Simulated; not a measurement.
Geometry relaxation of ZnSe (part 1 of 3)

ZnSe (slab, 16 atoms in the cell), computed with DFT PBE, scalar-relativistic, plane waves, PAW, no spin polarisation.

The structure derives from an entry of the Crystallography Open Database. The input holds or restrains some coordinates. It belongs to a series of runs on one base structure; here: clean slab, lower planes held. Figures and captions count atoms from 1; the log counts them from 0 in places.

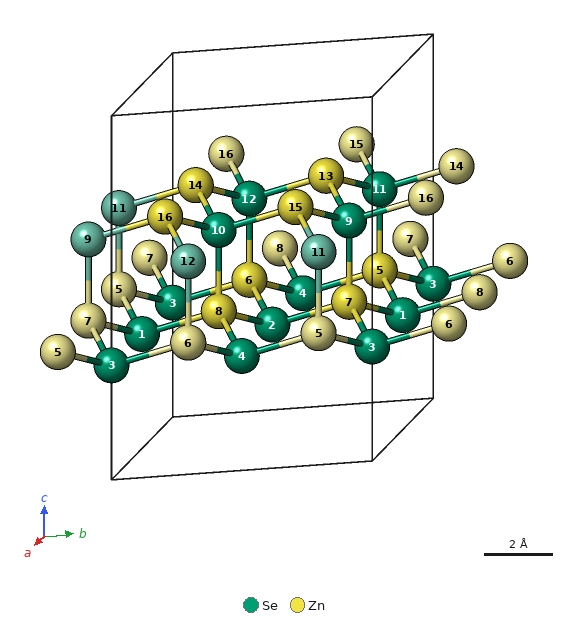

**Figure 1.** The starting structure (ball-and-stick view of the cell of the calculation, with the vacuum cut short, seen slightly off an axis; neighbours outside the cell are drawn fainter; atoms are numbered from 1 in the order of the input). An atom can appear more than once, as a periodic image.

The input
```yaml
crystal:
  lattice:
    - [8.106046264, 0.0, 0.0]
    - [-4.053023132, 7.0200419889, 0.0]
    - [0.0, 0.0, 20.1365994121]
  atoms:
    - { symbol: Se, position: [0.5, 0.0, 0.3972865446] }
    - { symbol: Se, position: [0.5, 0.5, 0.3972865446] }
    - { symbol: Se, position: [0.0, 0.0, 0.3972865446] }
    - { symbol: Se, position: [0.0, 0.5, 0.3972865446] }
    - { symbol: Zn, position: [0.1666666667, 0.8333333333, 0.4383719267] }
    - { symbol: Zn, position: [0.1666666667, 0.3333333333, 0.4383719267] }
    - { symbol: Zn, position: [0.6666666667, 0.8333333333, 0.4383719267] }
    - { symbol: Zn, position: [0.6666666667, 0.3333333333, 0.4383719267] }
    - { symbol: Se, position: [0.6666666667, 0.8333333333, 0.5616280733] }
    - { symbol: Se, position: [0.6666666667, 0.3333333333, 0.5616280733] }
    - { symbol: Se, position: [0.1666666667, 0.8333333333, 0.5616280733] }
    - { symbol: Se, position: [0.1666666667, 0.3333333333, 0.5616280733] }
    - { symbol: Zn, position: [0.3333333333, 0.6666666667, 0.6027134554] }
    - { symbol: Zn, position: [0.3333333333, 0.1666666667, 0.6027134554] }
    - { symbol: Zn, position: [0.8333333333, 0.6666666667, 0.6027134554] }
    - { symbol: Zn, position: [0.8333333333, 0.1666666667, 0.6027134554] }
basis:
  ecutwfc: 420
kpoints:
  mp_grid: { grid: [2, 2, 1] }
hamiltonian:
  xc: pbe
scf:
  occupations: { method: gaussian, width: 0.05 }
output:
  forces: true
  eigenvalues: true
  write_density: true
  write_potential: true
  elf: true
  volumetric_format: npy
relax:
  adjacent_minimum: "off"
  f_tol: 0.03
  max_steps: 70
  constraints: [{ sites: [0, 1, 2, 3, 4, 5, 6, 7] }]
efield:
  axis: 3
  dipole_correction: true
  ramp_width: 0.04
```

Launch command:
```bash
dft run input.yaml --threads 4 --pin off --max-ram 10240MiB --backend cpu --events-out ev --progress --plain --runs-dir out
```

Output
```
Engine: dft, aarch64-unknown-linux-gnu
Pseudopotentials: kind: paw
Pseudopotential: Se, paw, valence charge 16, recommended cutoff 420 eV (normal), Se.paw
Pseudopotential: Zn, paw, valence charge 12, recommended cutoff 420 eV (normal), Zn.paw
Functional definition: PBE
  parameter kappa = 0.804
  parameter beta = 0.06672455060314922
  exchange = pbe_x(kappa = kappa, mu = beta*pi^2/3)
  correlation = pbe_c(beta = beta)
Crystal: 16 atoms, lattice volume = 1145.869 Å³
Basis set: ecut = 420 eV, 22501 PW (Γ), exchange–correlation on 120×120×270 points (8 copies of the dense FFT grid, shifted against one another)
Bands: 135, of which v1, the nominal top of the filled ones, is band 112 counted from 1 (111 counted from 0)
Symmetry: 24 space group operations
Space group: P3m1 (ITA 156), of the structure as read, at distance tolerance 1.0e-4 Å
k-points: 2 of 4
Non-local potential: Se, projectors of the file, l = 0: 2, l = 1: 2, l = 2: 3, l = 3: 1
Non-local potential: Zn, projectors of the file, l = 0: 2, l = 1: 2, l = 2: 3, l = 3: 1
PAW form: soft (Blöchl's): semilocal exchange-correlation on the pseudo side does not see the compensation charge
PAW one-centre angular grid: Se, 590 points (default); XC on 64 Gauss nodes
PAW one-centre angular grid: Zn, 590 points (default); XC on 64 Gauss nodes
Initial density: superposition of atomic densities (neutral atoms: chi_scale 0, normalization atom), corrected by the library's trained network
Initial wavefunctions: pseudopotential atomic-orbital guess
Functional: x = pbe(κ = 0.804, μ = 0.2195149727645171), c = pbe(β = 0.06672455060314922)
SCF iter   1: F=—  HF=-70310.848213 eV  |F-HF|=—  |Δ(HF+E_count)|=         —  Δρ=1.96e-3  dr2=5.43e-1  ethr=1.77e-3  p=0.888 e·Å  D=1.40e-1 V/Å  ΔV_dip=-2.82 eV  dr2_dipole=2.13e-1  V_vac-E_F(+/−)=3.03/5.86 eV  ⟨swp⟩=7.0  Hψ=1104  notcnv=0  defer=19
efield: sawtooth ramp at fractional position 0.9800 (placed from the atoms, in the widest stretch of the axis that holds none; the zero of the levels goes with the place), width 0.0400; the density the first Hamiltonian is built on has a dipole p = 0.888 e·Å; the dipole correction subtracts the counter field D = 1.40e-1 V/Å, which shifts the + side's vacuum level by -2.82 eV against the − side's; the planar-averaged density in the ramp window peaks in size at 2.5e-5 e/Å³
preconditioner: auto → Resta (q_TF=auto, 2.078 Å⁻¹)  ε∞=2.7  [insulator: Δε(μ)=0.514 eV  Ē_g=9.997 eV  σ=0.050 eV  W_gap=1.00  n_scr=186 (ndim 8)  ℏωp=13.2 eV  f_vac=0.636  D(μ)=0.00/eV (n_scr^D=0)  ε∞_Penn≈2.7  vacuum switching on, ρ_ref=7.2e-3 e/Å³]
SCF iter   2: F=—  HF=-70310.891192 eV  |F-HF|=—  |Δ(HF+E_count)|=   4.30e-2  Δρ=3.54e-3  dr2=1.65e0  ethr=2.43e-4  p=1.222 e·Å  D=1.93e-1 V/Å  ΔV_dip=-3.89 eV  dr2_dipole=6.76e-1  V_vac-E_F(+/−)=2.27/6.16 eV  ⟨swp⟩=3.0  Hψ=356  notcnv=0  defer=38  recentre
preconditioner: auto → LDOS  [metal: Δε(μ)=0.024 eV  Ē_g=9.781 eV  σ=0.050 eV  W_gap=0.25  n_scr=186 (ndim 8)  ℏωp=13.2 eV  f_vac=0.636  D(μ)=14.63/eV (n_scr^D=50)  β→1.0]
SCF iter   3: F=—  HF=-70310.791911 eV  |F-HF|=—  |Δ(HF+E_count)|=   9.93e-2  Δρ=1.10e-3  dr2=1.44e-1  ethr=2.43e-4  p=0.972 e·Å  D=1.54e-1 V/Å  ΔV_dip=-3.09 eV  dr2_dipole=5.14e-2  V_vac-E_F(+/−)=2.84/5.94 eV  ⟨swp⟩=2.5  Hψ=289  notcnv=0  defer=38
SCF iter   4: F=—  HF=-70310.768734 eV  |F-HF|=—  |Δ(HF+E_count)|=   2.32e-2  Δρ=4.71e-4  dr2=7.24e-3  ethr=6.45e-5  p=1.035 e·Å  D=1.63e-1 V/Å  ΔV_dip=-3.29 eV  dr2_dipole=2.01e-3  V_vac-E_F(+/−)=2.66/5.96 eV  ⟨swp⟩=1.5  Hψ=332  notcnv=0  defer=33
SCF iter   5: F=—  HF=-70310.768185 eV  |F-HF|=—  |Δ(HF+E_count)|=   5.49e-4  Δρ=1.94e-4  dr2=2.75e-3  ethr=3.23e-6  p=1.064 e·Å  D=1.68e-1 V/Å  ΔV_dip=-3.38 eV  dr2_dipole=9.34e-4  V_vac-E_F(+/−)=2.59/5.97 eV  ⟨swp⟩=2.0  Hψ=382  notcnv=0  defer=33
SCF iter   6: F=—  HF=-70310.767879 eV  |F-HF|=—  |Δ(HF+E_count)|=   3.07e-4  Δρ=8.10e-5  dr2=3.38e-4  ethr=1.23e-6  p=1.057 e·Å  D=1.67e-1 V/Å  ΔV_dip=-3.36 eV  dr2_dipole=9.42e-5  V_vac-E_F(+/−)=2.60/5.96 eV  ⟨swp⟩=1.5  Hψ=263  notcnv=0  defer=33
SCF iter   7: F=-70310.767857 eV  HF=-70310.767864 eV  |F-HF|=6.57e-6  |Δ(HF+E_count)|=   1.52e-5  Δρ=3.43e-5  dr2=1.38e-5  ethr=1.00e-8  p=1.055 e·Å  D=1.67e-1 V/Å  ΔV_dip=-3.35 eV  dr2_dipole=1.70e-8  V_vac-E_F(+/−)=2.60/5.96 eV  ⟨swp⟩=29.5  Hψ=3038  notcnv=0
SCF 1 converged in 7 iterations: F = -70310.767857 eV  dr2 = 1.38e-5
  greatest PAW one-centre occupation: 1.000 electrons in one spin orbital (limit 2), on the Se atom at site 11 (counted from 0), in its partial waves of l = 2
relax step   1: F+E_penalty+E_count = -70310.76785699 eV  Δ(F+E_penalty+E_count) = +0.000e0 eV  max|allowed force component| = 1.470e0 eV/Å  Δτ_max = 0.0000 Å  (7 SCF iters, dr2 threshold 2.25e-5 eV, accepted)
Initial density: handed on by an earlier stage of this run
Initial wavefunctions: those handed on with the density
iter 1 solved again at ethr=8.15e-5 eV; its pass at ethr=3.10e-3 eV (dr2=1.83e-1 eV) is discarded
SCF iter   1: F=—  HF=-70311.528064 eV  |F-HF|=—  |Δ(HF+E_count)|=         —  Δρ=2.57e-3  dr2=1.76e-1  ethr=8.15e-5  p=1.055 e·Å  D=1.67e-1 V/Å  ΔV_dip=-3.35 eV  dr2_dipole=1.59e-2  V_vac-E_F(+/−)=2.63/5.99 eV  ⟨swp⟩=1.0  Hψ=941  notcnv=0  defer=33
efield: sawtooth ramp at fractional position 0.9800 (handed on by an earlier solve), width 0.0400; the density the first Hamiltonian is built on has a dipole p = 1.055 e·Å; the dipole correction subtracts the counter field D = 1.67e-1 V/Å, which shifts the + side's vacuum level by -3.35 eV against the − side's; the planar-averaged density in the ramp window peaks in size at 2.8e-6 e/Å³
preconditioner: auto → LDOS  [insulator: Δε(μ)=0.156 eV  Ē_g=9.899 eV  σ=0.050 eV  W_gap=0.97  n_scr=186 (ndim 8)  ℏωp=13.2 eV  f_vac=0.642  D(μ)=1.39/eV (n_scr^D=2)  ε∞_Penn≈2.8  β→1.0]
SCF iter   2: F=—  HF=-70311.577416 eV  |F-HF|=—  |Δ(HF+E_count)|=   4.94e-2  Δρ=3.29e-3  dr2=8.54e-1  ethr=7.85e-5  p=1.101 e·Å  D=1.74e-1 V/Å  ΔV_dip=-3.50 eV  dr2_dipole=2.01e-1  V_vac-E_F(+/−)=2.70/6.20 eV  ⟨swp⟩=2.5  Hψ=397  notcnv=0  defer=33  recentre
SCF iter   3: F=—  HF=-70311.501382 eV  |F-HF|=—  |Δ(HF+E_count)|=   7.60e-2  Δρ=1.23e-3  dr2=5.97e-2  ethr=7.85e-5  p=1.040 e·Å  D=1.64e-1 V/Å  ΔV_dip=-3.31 eV  dr2_dipole=1.18e-2  V_vac-E_F(+/−)=2.72/6.03 eV  ⟨swp⟩=2.0  Hψ=455  notcnv=0  defer=31
SCF iter   4: F=—  HF=-70311.495602 eV  |F-HF|=—  |Δ(HF+E_count)|=   5.78e-3  Δρ=2.97e-4  dr2=4.71e-3  ethr=2.67e-5  p=1.050 e·Å  D=1.66e-1 V/Å  ΔV_dip=-3.34 eV  dr2_dipole=1.01e-6  V_vac-E_F(+/−)=2.72/6.06 eV  ⟨swp⟩=2.0  Hψ=277  notcnv=0  defer=31
SCF iter   5: F=—  HF=-70311.494659 eV  |F-HF|=—  |Δ(HF+E_count)|=   9.43e-4  Δρ=1.16e-4  dr2=3.14e-4  ethr=2.10e-6  p=1.046 e·Å  D=1.65e-1 V/Å  ΔV_dip=-3.33 eV  dr2_dipole=3.63e-5  V_vac-E_F(+/−)=2.74/6.07 eV  ⟨swp⟩=2.0  Hψ=384  notcnv=0  defer=31
SCF iter   6: F=-70311.494680 eV  HF=-70311.494694 eV  |F-HF|=1.44e-5  |Δ(HF+E_count)|=   3.49e-5  Δρ=2.68e-5  dr2=2.33e-5  ethr=4.46e-8  p=1.046 e·Å  D=1.65e-1 V/Å  ΔV_dip=-3.33 eV  dr2_dipole=5.45e-6  V_vac-E_F(+/−)=2.74/6.07 eV  ⟨swp⟩=19.5  Hψ=2933  notcnv=0
SCF 2 converged in 6 iterations: F = -70311.494680 eV  dr2 = 2.33e-5
relax step   2: F+E_penalty+E_count = -70311.49467954 eV  Δ(F+E_penalty+E_count) = -7.268e-1 eV  max|allowed force component| = 7.263e-1 eV/Å  Δτ_max = 0.1372 Å  (6 SCF iters, dr2 threshold 1.00e-4 eV, accepted)
[... from here on the SCF iterations and repeated set-up lines of each step are left out, up to the last step ...]
SCF 3 converged in 9 iterations: F = -70311.802994 eV  dr2 = 3.07e-5
relax step   3: F+E_penalty+E_count = -70311.80299372 eV  Δ(F+E_penalty+E_count) = -3.083e-1 eV  max|allowed force component| = 1.875e-1 eV/Å  Δτ_max = 0.1887 Å  (9 SCF iters, dr2 threshold 3.30e-5 eV, accepted)
SCF 4 converged in 10 iterations: F = -70311.850825 eV  dr2 = 3.40e-7
relax step   4: F+E_penalty+E_count = -70311.85082494 eV  Δ(F+E_penalty+E_count) = -4.783e-2 eV  max|allowed force component| = 3.803e-2 eV/Å  Δτ_max = 0.1014 Å  (10 SCF iters, dr2 threshold 2.34e-6 eV, accepted)
SCF 5 converged in 7 iterations: F = -70311.854080 eV  dr2 = 3.28e-8
relax step   5: F+E_penalty+E_count = -70311.85407960 eV  Δ(F+E_penalty+E_count) = -3.255e-3 eV  max|allowed force component| = 3.462e-2 eV/Å  Δτ_max = 0.0175 Å  (7 SCF iters, accepted)
SCF 6 converged in 9 iterations: F = -70311.864602 eV  dr2 = 2.12e-8
relax step   6: F+E_penalty+E_count = -70311.86460181 eV  Δ(F+E_penalty+E_count) = -1.052e-2 eV  max|allowed force component| = 2.723e-2 eV/Å  Δτ_max = 0.1228 Å  (9 SCF iters, accepted)
SCF 7 converged in 8 iterations: F = -70311.866906 eV  dr2 = 3.33e-8
relax step   7: F+E_penalty+E_count = -70311.86690647 eV  Δ(F+E_penalty+E_count) = -2.305e-3 eV  max|allowed force component| = 2.308e-2 eV/Å  Δτ_max = 0.0327 Å  (8 SCF iters, accepted)
SCF 8 converged in 9 iterations: F = -70311.911129 eV  dr2 = 6.17e-8
relax step   8: F+E_penalty+E_count = -70311.91112893 eV  Δ(F+E_penalty+E_count) = -4.422e-2 eV  max|allowed force component| = 1.074e-1 eV/Å  Δτ_max = 0.1950 Å  (9 SCF iters, accepted)
SCF 9 converged in 7 iterations: F = -70312.064962 eV  dr2 = 3.19e-6
relax step   9: F+E_penalty+E_count = -70312.06496173 eV  Δ(F+E_penalty+E_count) = -1.538e-1 eV  max|allowed force component| = 2.551e-1 eV/Å  Δτ_max = 0.1943 Å  (7 SCF iters, dr2 threshold 8.29e-6 eV, accepted)
SCF 10 converged in 6 iterations: F = -70312.301549 eV  dr2 = 2.06e-5
relax step  10: F+E_penalty+E_count = -70312.30154927 eV  Δ(F+E_penalty+E_count) = -2.366e-1 eV  max|allowed force component| = 1.170e-1 eV/Å  Δτ_max = 0.1982 Å  (6 SCF iters, dr2 threshold 6.51e-5 eV, accepted)
SCF 11 converged in 7 iterations: F = -70312.351753 eV  dr2 = 1.92e-7
relax step  11: F+E_penalty+E_count = -70312.35175348 eV  Δ(F+E_penalty+E_count) = -5.020e-2 eV  max|allowed force component| = 8.047e-2 eV/Å  Δτ_max = 0.0899 Å  (7 SCF iters, dr2 threshold 2.88e-6 eV, accepted)
SCF 12 converged in 7 iterations: F = -70312.405508 eV  dr2 = 9.96e-7
relax step  12: F+E_penalty+E_count = -70312.40550834 eV  Δ(F+E_penalty+E_count) = -5.375e-2 eV  max|allowed force component| = 7.170e-2 eV/Å  Δτ_max = 0.1956 Å  (7 SCF iters, dr2 threshold 1.36e-6 eV, accepted)
SCF 13 converged in 5 iterations: F = -70312.406937 eV  dr2 = 1.80e-6
relax step  13: F+E_penalty+E_count = -70312.40693679 eV  Δ(F+E_penalty+E_count) = -1.428e-3 eV  max|allowed force component| = 4.257e-2 eV/Å  Δτ_max = 0.0200 Å  (5 SCF iters, dr2 threshold 2.43e-6 eV, accepted)
SCF iter   1: F=—  HF=-70312.408089 eV  |F-HF|=—  |Δ(HF+E_count)|=         —  Δρ=1.80e-4  dr2=2.26e-3  ethr=1.05e-5  p=0.378 e·Å  D=5.96e-2 V/Å  ΔV_dip=-1.20 eV  dr2_dipole=6.84e-4  V_vac-E_F(+/−)=4.48/5.68 eV  ⟨swp⟩=2.0  Hψ=481  notcnv=0  defer=37
efield: sawtooth ramp at fractional position 0.9800 (handed on by an earlier solve), width 0.0400; the density the first Hamiltonian is built on has a dipole p = 0.378 e·Å; the dipole correction subtracts the counter field D = 5.96e-2 V/Å, which shifts the + side's vacuum level by -1.20 eV against the − side's; the planar-averaged density in the ramp window peaks in size at 1.3e-5 e/Å³
preconditioner: auto → Resta (q_TF=auto, 2.078 Å⁻¹)  ε∞=2.6  [insulator: Δε(μ)=0.989 eV  Ē_g=10.372 eV  σ=0.050 eV  W_gap=1.00  n_scr=186 (ndim 8)  ℏωp=13.2 eV  f_vac=0.661  D(μ)=0.00/eV (n_scr^D=0)  ε∞_Penn≈2.6  vacuum switching on, ρ_ref=7.8e-3 e/Å³]
SCF iter   2: F=—  HF=-70312.407781 eV  |F-HF|=—  |Δ(HF+E_count)|=   3.08e-4  Δρ=1.47e-4  dr2=7.28e-4  ethr=1.01e-6  p=0.396 e·Å  D=6.25e-2 V/Å  ΔV_dip=-1.26 eV  dr2_dipole=1.94e-4  V_vac-E_F(+/−)=4.45/5.70 eV  ⟨swp⟩=2.0  Hψ=329  notcnv=0  defer=37
SCF iter   3: F=—  HF=-70312.407659 eV  |F-HF|=—  |Δ(HF+E_count)|=   1.22e-4  Δρ=6.05e-5  dr2=5.56e-5  ethr=3.25e-7  p=0.389 e·Å  D=6.15e-2 V/Å  ΔV_dip=-1.24 eV  dr2_dipole=2.68e-6  V_vac-E_F(+/−)=4.46/5.70 eV  ⟨swp⟩=2.0  Hψ=266  notcnv=0  defer=37
SCF iter   4: F=—  HF=-70312.407895 eV  |F-HF|=—  |Δ(HF+E_count)|=   2.36e-4  Δρ=1.32e-5  dr2=2.82e-6  ethr=2.48e-8  p=0.390 e·Å  D=6.16e-2 V/Å  ΔV_dip=-1.24 eV  dr2_dipole=4.88e-8  V_vac-E_F(+/−)=4.46/5.70 eV  ⟨swp⟩=2.0  Hψ=373  notcnv=0  defer=37
SCF iter   5: F=—  HF=-70312.407895 eV  |F-HF|=—  |Δ(HF+E_count)|=   6.23e-8  Δρ=4.77e-6  dr2=3.06e-7  ethr=1.26e-9  p=0.390 e·Å  D=6.16e-2 V/Å  ΔV_dip=-1.24 eV  dr2_dipole=3.01e-9  V_vac-E_F(+/−)=4.46/5.70 eV  ⟨swp⟩=2.0  Hψ=417  notcnv=0  defer=37
SCF iter   6: F=—  HF=-70312.407895 eV  |F-HF|=—  |Δ(HF+E_count)|=   2.16e-7  Δρ=4.34e-6  dr2=1.38e-7  ethr=4.46e-11  p=0.390 e·Å  D=6.16e-2 V/Å  ΔV_dip=-1.24 eV  dr2_dipole=1.68e-9  V_vac-E_F(+/−)=4.46/5.70 eV  ⟨swp⟩=17.0  Hψ=2248  notcnv=0
SCF iter   7: F=-70312.407895 eV  HF=-70312.407895 eV  |F-HF|=1.40e-8  |Δ(HF+E_count)|=   5.00e-8  Δρ=6.58e-7  dr2=4.34e-9  ethr=4.46e-11  p=0.390 e·Å  D=6.16e-2 V/Å  ΔV_dip=-1.24 eV  dr2_dipole=3.28e-10  V_vac-E_F(+/−)=4.46/5.70 eV  ⟨swp⟩=11.0  Hψ=1818  notcnv=0
SCF 14 converged in 7 iterations: F = -70312.407895 eV  dr2 = 4.34e-9
relax step  14: F+E_penalty+E_count = -70312.40789503 eV  Δ(F+E_penalty+E_count) = -9.582e-4 eV  max|allowed force component| = 8.633e-4 eV/Å  Δτ_max = 0.0081 Å  (7 SCF iters, accepted)
```

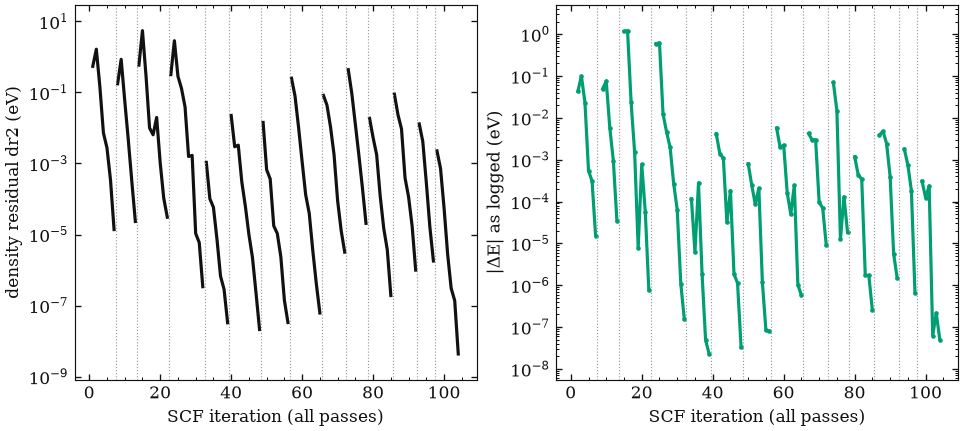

**Figure 2.** Convergence of the self-consistent field: density residual dr2 and size of the energy change against the SCF iteration. The dotted lines part the SCF passes of the relaxation: geometry steps, rejected trials and re-solves on a re-selected basis. The 14 passes take 5 to 10 iterations each, 104 in all.

Run time: a run of the PBE relaxation behind this (16 atoms in its input) took 97 s of wall time on 4 threads of Arm Neoverse V1, with a peak memory of 1.8 GiB. The host was shared with other jobs. The program was a development build.
